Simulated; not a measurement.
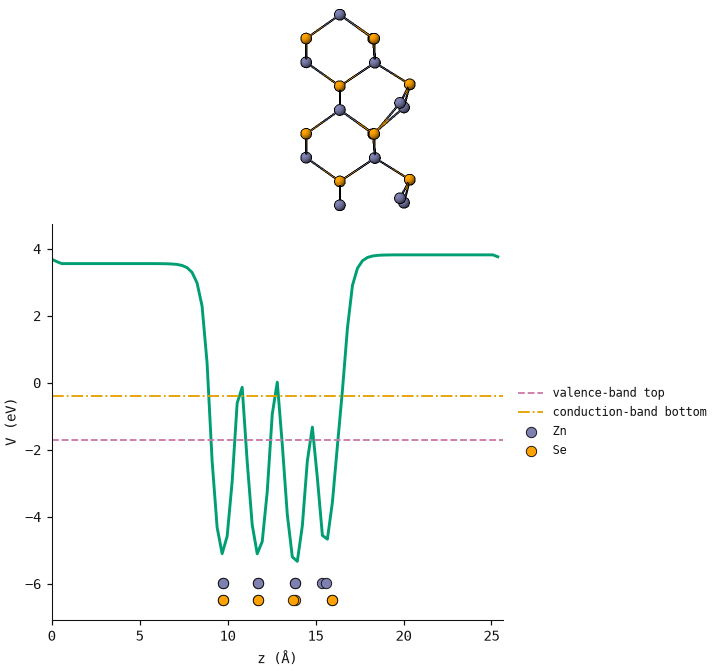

Plane-averaged electrostatic potential energy of an electron across the slab; circles at the bottom mark the heights of the atoms. The structure is drawn too.

System: a (110) slab cut from ZnSe (F-43m), ended by ZnSe planes, 16 atoms in the cell, the slab at its places in the relaxed adsorbed structure.

```xyz
16
Lattice="8.1060 0.0000 0.0000 0.0000 5.7318 0.0000 0.0000 0.0000 25.6456" Properties=species:S:1:pos:R:3 pbc="T T T"
Zn    2.0265    2.8659    8.0000
Zn    6.0795    2.8659    8.0000
Se    4.0530    1.4330    8.0000
Se    0.0000    1.4330    8.0000
Zn    4.0530    0.0000   10.0265
Zn    0.0000    0.0000   10.0265
Se    6.0795    4.2989   10.0265
Se    2.0265    4.2989   10.0265
Zn    6.0614    2.8834   12.1304
Zn    2.0585    2.8869   12.1358
Se    0.0070    1.4412   12.0935
Se    4.0586    1.4399   12.0281
Zn    0.0111   -0.4250   13.6457
Zn    4.0650   -0.1523   13.8854
Se    2.0678    4.1934   14.2363
Se    6.0599    4.1904   14.2310
```

Level of theory: DFT PBE, scalar-relativistic, plane waves, PAW, no spin polarisation, 2×3×1 k mesh.

Question: What are the ionisation potential and the electron affinity of the slab?

Answer: From the vacuum level at the right face the ionisation potential is 5.51 eV and the electron affinity 4.22 eV; at the left face they are 5.25 and 3.96 eV. The slab's gap, their difference before rounding, is 1.29 eV.

Question: Do the two faces differ, and what does that say about the slab's dipole?

Answer: The vacuum levels differ by 0.26 eV, so the slab carries a dipole along its normal.

Question: How thick are slab and vacuum?

Answer: The outermost atoms are 6.2 Å apart, which leaves 19.4 Å of vacuum in a cell 25.6 Å high.

The atoms aren't at rest in this cell (largest force 1.5 eV/Å), so the relaxed material can differ.

The PBE single point behind this (16 atoms in its input) took 12 s of wall time on 4 threads of Intel Xeon 6975P-C (Granite Rapids), with a peak memory of 2.6 GiB. Launch command: `dft run input.yaml --threads 4 --pin off --max-ram 12288MiB --backend cpu --events-out ev --progress --plain --runs-dir out`. The host was shared, and the program was a development build.
